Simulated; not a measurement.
Here is a crystal structure:

```yaml
crystal:
  lattice:
    - [4.90337, 0.00000, 0.00000]
    - [0.00000, 4.90337, 0.00000]
    - [0.00000, 0.00000, 4.90337]
  atoms:
    - { symbol: Ir, position: [0.50000, 0.50000, 0.00000] }
    - { symbol: Ir, position: [0.50000, 0.00000, 0.50000] }
    - { symbol: Ir, position: [0.00000, 0.50000, 0.50000] }
    - { symbol: Ir, position: [0.00000, 0.00000, 0.00000] }
    - { symbol: O, position: [0.15013, 0.84987, 0.34987] }
    - { symbol: O, position: [0.84987, 0.34987, 0.15013] }
    - { symbol: O, position: [0.34987, 0.15013, 0.84987] }
    - { symbol: O, position: [0.65013, 0.65013, 0.65013] }
    - { symbol: O, position: [0.84987, 0.15013, 0.65013] }
    - { symbol: O, position: [0.15013, 0.65013, 0.84987] }
    - { symbol: O, position: [0.65013, 0.84987, 0.15013] }
    - { symbol: O, position: [0.34987, 0.34987, 0.34987] }
```

Summarise the structure in words.

Answer. Chemical formula IrO2. Symmetry: Pa-3 (No. 205), primitive cubic lattice. There are 12 atoms in the cell: 4 Ir, 8 O. The polyhedra are IrO6 octahedra; they share corners. Each Ir atom is coordinated by six O in a distorted octahedral arrangement at 2.01 Å. O bonds to three Ir in a trigonal planar arrangement at 2.01 Å. The bonds build a three-dimensional framework.

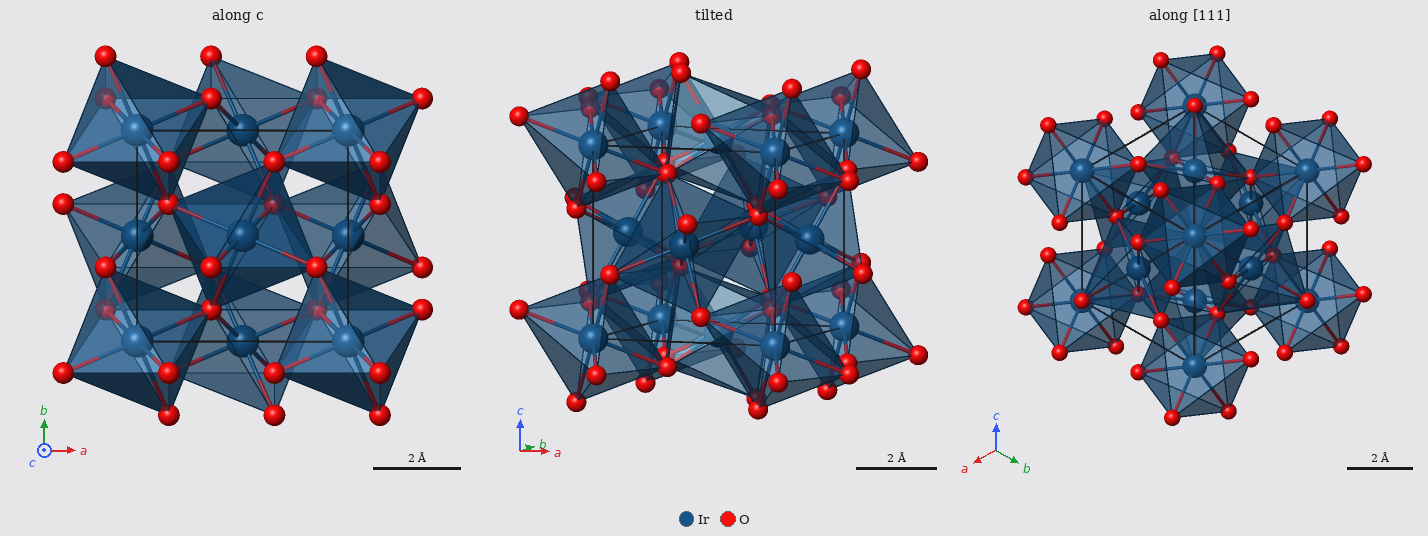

Polyhedral representation of a periodic structure, projected along the c axis, slightly off an axis and along [111]. The box is the conventional unit cell; atoms on or close to its faces, edges and corners are drawn wherever they repeat. A few atoms beyond the faces are included.

The cell started as a structure listed in the Materials Project. Earlier steps of the study may have refined or changed the cell and positions. The program was used for an electronic-structure calculation on it.

The PBE single point behind this (12 atoms in its input) needed 9.7 s (wall time) on one thread of Intel Xeon 6975P-C (Granite Rapids), with a peak memory of 0.5 GiB. The command was `dft run input.yaml --threads 1 --pin off --max-ram 2560MiB --backend cpu --events-out ev --progress --plain --runs-dir out`. The host was shared, and the program was a development build.
